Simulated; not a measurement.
**A series of single points on ZrO2**

System: ZrO2 (6 atoms in the cell).
Method: DFT r2SCAN, scalar-relativistic, plane waves, PAW, no spin polarisation.

The 5 runs differ only in the geometry, by a strain of the cell at fixed fractional positions. Against run 3, the strain is εxx = η. The structure derives from an entry of the Crystallography Open Database.

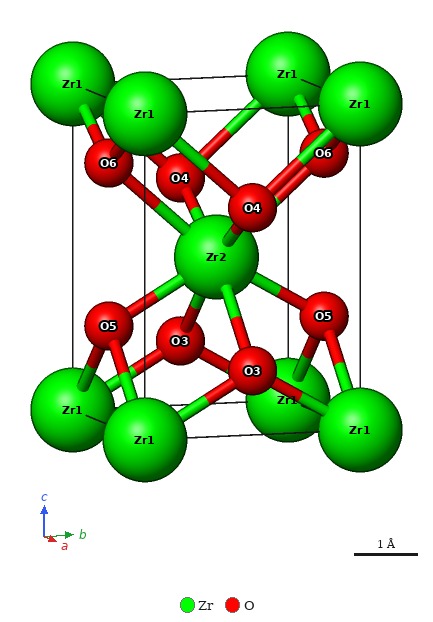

Figure 1. The structure of run 3 (ball-and-stick view of the cell of the calculation, seen slightly off an axis; atoms are numbered from 1 in the order of the input). An atom can appear more than once, as a periodic image.

## Input of run 3
```yaml
crystal:
  lattice:
    - [3.6374671969, 0.0, 0.0]
    - [0.0, 3.6014526702, 0.0]
    - [0.0, 0.0, 5.2281148382]
  atoms:
    - { symbol: Zr, position: [0.0, 0.0, 0.0] }
    - { symbol: Zr, position: [0.5, 0.5, 0.5] }
    - { symbol: O, position: [0.0, 0.5, 0.1967750457] }
    - { symbol: O, position: [0.0, 0.5, 0.6967750457] }
    - { symbol: O, position: [0.5, 0.0, 0.3032249543] }
    - { symbol: O, position: [0.5, 0.0, 0.8032249543] }
basis:
  ecutwfc: 500
kpoints:
  mp_grid: { grid: [6, 6, 6] }
hamiltonian:
  xc: r2scan
scf:
  occupations: { method: gaussian, width: 0.05 }
output:
  forces: true
  stress: true
  eigenvalues: true
  write_density: true
  write_potential: true
  elf: true
  volumetric_format: npy
```

Command:
```bash
dft run input.yaml --threads 1 --pin off --max-ram 2560MiB --backend cpu --events-out ev --progress --plain --runs-dir out
```

Run 4 differs from it as follows:
```diff
-    - [3.6374671969, 0.0, 0.0]
+    - [3.6554744603, 0.0, 0.0]
```

## Results, with one run withheld

```tsv
run	strain parameter η (%)	free energy per atom, from the lowest run given (meV)	pressure (GPa)	gap on the mesh (eV)
1	−2.4752	3.30	4.07	4.68
2	−1.4851	0.00	1.30	4.64
3	0.0000	1.17	−2.51	4.53
4	0.4950	?	?	?
5	0.7426	4.28	−4.27	4.47
```

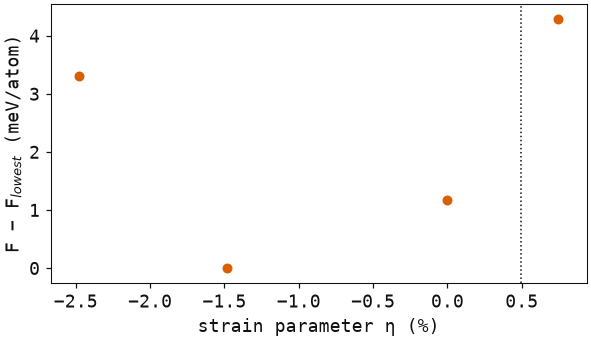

Figure 2. Free energy per atom of the runs given; the dotted line marks run 4.

Fit the runs given and predict run 4.

A quadratic polynomial in the coordinate, fitted to the 4 runs given, misses them by at most 0.06 meV per atom. With x = η + 0.8044, it reads F = −0.34536 + 0.5189 x + 1.6094 x² (meV per atom). At run 4 it gives 3.05 meV per atom, and the run itself gives 3.07. The fit has its minimum at η = −0.9656 %. The gap on the mesh goes, without turning, from 4.68 eV in run 1 to 4.47 eV in run 5; run 4 has 4.49 eV. These are gaps of this functional on this mesh, which can miss the band edges; they aren't the measured gap.

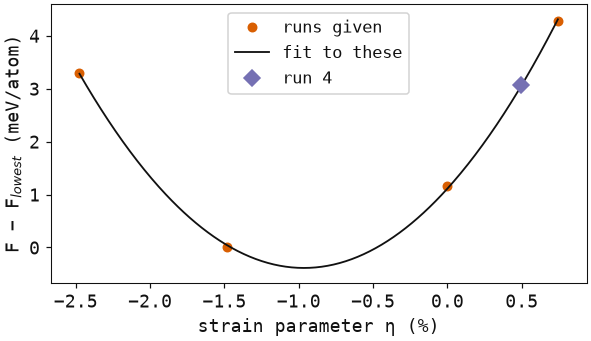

Figure 3. The fit and the withheld run.

## Output, shortened to warnings, some set-up lines, iterations and results (run 4)
```
Basis set: ecut = 500 eV, 1759 PW (Γ), exchange–correlation on 108×108×160 points (64 copies of the dense FFT grid, shifted against one another)
Symmetry: 8 space group operations
k-points: 64 of 216
Initial density: superposition of atomic densities (neutral atoms: chi_scale 0, normalization atom), corrected by the library's trained network
[...]
SCF iter   1: F=—  HF=-10676.159650 eV  |F-HF|=—  |Δ(HF+E_count)|=         —  Δρ=1.52e-2  dr2=1.90e-1  dr2_τ=3.68e-1  ethr=1.77e-3  ⟨swp⟩=5.6  Hψ=7931  notcnv=0
SCF iter   2: F=—  HF=-10676.275249 eV  |F-HF|=—  |Δ(HF+E_count)|=   1.16e-1  Δρ=6.64e-3  dr2=1.27e-2  dr2_τ=7.08e-3  ethr=3.96e-4  ⟨swp⟩=2.0  Hψ=3668  notcnv=0  defer=128
SCF iter   3: F=—  HF=-10676.275009 eV  |F-HF|=—  |Δ(HF+E_count)|=   2.39e-4  Δρ=2.80e-3  dr2=2.63e-3  dr2_τ=3.58e-4  ethr=2.64e-5  ⟨swp⟩=2.7  Hψ=3294  notcnv=0  defer=128
SCF iter   4: F=—  HF=-10676.275050 eV  |F-HF|=—  |Δ(HF+E_count)|=   4.00e-5  Δρ=4.11e-4  dr2=5.27e-5  dr2_τ=1.18e-5  ethr=5.47e-6  ⟨swp⟩=2.1  Hψ=3123  notcnv=0  defer=128
SCF iter   5: F=—  HF=-10676.275078 eV  |F-HF|=—  |Δ(HF+E_count)|=   2.83e-5  Δρ=1.16e-4  dr2=8.45e-6  dr2_τ=8.37e-7  ethr=1.10e-7  ⟨swp⟩=2.3  Hψ=3310  notcnv=0  defer=128
SCF iter   6: F=—  HF=-10676.275077 eV  |F-HF|=—  |Δ(HF+E_count)|=   8.42e-7  Δρ=4.26e-5  dr2=1.04e-6  dr2_τ=1.37e-7  ethr=1.76e-8  ⟨swp⟩=2.0  Hψ=2764  notcnv=0  defer=128
SCF iter   7: F=—  HF=-10676.275077 eV  |F-HF|=—  |Δ(HF+E_count)|=   5.52e-8  Δρ=1.86e-5  dr2=2.64e-7  dr2_τ=1.72e-8  ethr=2.16e-9  ⟨swp⟩=2.0  Hψ=2800  notcnv=0  defer=128
SCF iter   8: F=-10676.275077 eV  HF=-10676.275077 eV  |F-HF|=2.58e-10  |Δ(HF+E_count)|=   4.82e-8  Δρ=2.11e-6  dr2=3.04e-9  dr2_τ=6.54e-10  ethr=2.08e-10  ⟨swp⟩=14.0  …
SCF 1 converged in 8 iterations: F = -10676.275077 eV  dr2 = 3.04e-9
SCF converged after 8 iterations
Free energy (F): -10676.275077 eV
Harris-Foulkes:  -10676.275077 eV  (|F-HF|=2.58e-10)
Internal energy: -10676.275077 eV  (E = F + TS)
E sigma→0 (E₀):  -10676.275077 eV
Fermi energy:    12.786721 eV
--- Per-component energies (eV) ---
  E_band       = -197.188852
  E_kinetic    = 1375.287956
  E_local      = -2375.764215  (includes V_loc(G=0)·N_el)
  E_nonlocal   = 339.143583
  E_hartree    = 784.530492
  E_xc         = -610.203344
  E_vxc        = -851.411751  (∫ρ·V_xc dr)
  E_paw        = -6578.890104  (= ΣΔE_a)
  E_vpaw       = -305.332851  (= ΣTr[D̂ρ^β])
  E_aug_tail   = 0.004229  (compensation charges beyond the density's cutoff)
  E_vtau       = 51.822775  (kinetic-family band-sum trace: ∫τ·v_τ [+ j·A + Jᵃ·Aᵃ] dr)
  E_ewald      = -3609.926427
  E_core_change = -0.457247  (= ΣΔE_core)
  E_smearing   = -0.000000  (= −TS)
  E_closure    = -0.000000  (closes the sum)
  Σ components = -10676.275077   (vs F -10676.275077, Δ=0.00e0)
--- Forces (eV/Å), atoms counted from 1 ---
  atom   1  Zr     0.00000000     0.00000000    -0.27308193
  atom   2  Zr    -0.00000000    -0.00000000     0.27308193
  atom   3  O      0.00000000    -0.00000000     0.04466726
  atom   4  O      0.00000000     0.00000000    -0.14549865
  atom   5  O      0.00000000     0.00000000    -0.04466726
  atom   6  O      0.00000000    -0.00000000     0.14549865
  max |Σ_I F_I| component: 0.00e0 eV/Å
--- Stress (GPa, compression-positive) ---
       -6.393355       0.000000       0.000000
        0.000000      -2.988952       0.000000
        0.000000       0.000000      -1.700538
  P = ⅓ Tr σ = -3.6943 GPa (-36.943 kbar)
```

Cost: 5 timed runs behind this (r2SCAN single point; inputs of 6 atoms) needed 46 to 54 s of wall time each (median 51 s), on one thread of Intel Xeon at 2.5 GHz (Skylake/Cascade Lake). The hosts were shared, and the program was a development build.
